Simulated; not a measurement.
System: InP₃.

The calculation's input:

```
crystal:
  lattice:
    - [3.6889630207, 2.129823793, 3.2456646549]
    - [-3.6889630207, 2.129823793, 3.2456646549]
    - [0.0, -4.259647586, 3.2456646549]
  atoms:
    - { symbol: In, position: [0.2760910119, 0.2794566054, 0.270536372] }
    - { symbol: In, position: [0.7289359777, 0.7323015712, 0.7233813378] }
    - { symbol: P, position: [0.7964547123, 0.2471611161, 0.7909000724] }
    - { symbol: P, position: [0.7964547123, 0.7998203058, 0.2382408827] }
    - { symbol: P, position: [0.2437955226, 0.7998203058, 0.7909000724] }
    - { symbol: P, position: [0.2085722773, 0.7645970605, 0.2030176374] }
    - { symbol: P, position: [0.7411235084, 0.1649051645, 0.2273467979] }
    - { symbol: P, position: [0.2085722773, 0.2119378708, 0.7556768271] }
basis:
  ecutwfc: 420
kpoints:
  mp_grid: { grid: [6, 6, 6] }
hamiltonian:
  xc: lda
scf:
  occupations: { method: gaussian, width: 0.15 }
output:
  forces: true
  stress: true
  eigenvalues: true
  write_density: true
  write_potential: true
  elf: true
  volumetric_format: npy
relax:
  adjacent_minimum: "off"
  f_tol: 0.01
  max_steps: 80
  cell: { stress_tol: 0.1 }
```

Run with:

```sh
dft run input.yaml --threads 2 --pin off --max-ram 5120MiB --backend cpu --events-out ev --progress --plain --runs-dir out
```

Below, planes, directions and counts refer to the conventional cell (a = 7.37 Å, b = 7.38 Å, c = 9.74 Å, α = 90.07°, β = 90.00°, γ = 119.99°).

The fields are those of the run's last geometry, not of the input's.

Space group R-3m; changed on purpose from its base cell (atom 7 moved 0.30 A; relaxed back).

All numbers below come from DFT LDA, scalar-relativistic, plane waves, PAW.

**What will maps of the valence pseudo-density and electron localisation function show?**

In–P (2.61 Å): ρ at the midpoint is about 0.4 e/Å³; the ELF peaks at about 0.90 in the valence shell of P, 0.8 Å from its nucleus, and is about 0.55 at the midpoint.
In–P (2.84 Å): ρ is about 0.26 e/Å³ halfway; the ELF peaks at about 0.90 in the valence shell of P, 0.8 Å from its nucleus, and drops to about 0.20 between the two atoms.

**Does the calculation give a band gap?**

It has no gap at the Fermi level at this level of theory.

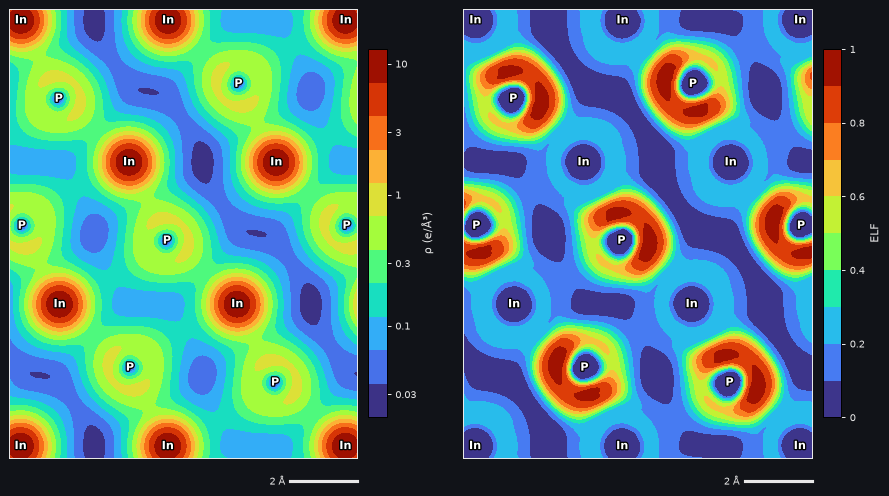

Computed valence pseudo-density and electron localisation function on the (110) plane of the conventional cell, in this order. 

The density is the valence pseudo-density of a PAW calculation; it isn't the true density close to the nuclei.

Time and hardware: the LDA cell relaxation behind this (8 atoms in its input) took 88 s of wall time on 2 threads of AMD EPYC 9R45 (Zen 5), with a peak memory of 0.77 GiB. The host was shared, so the time is rough. The program was a development build.
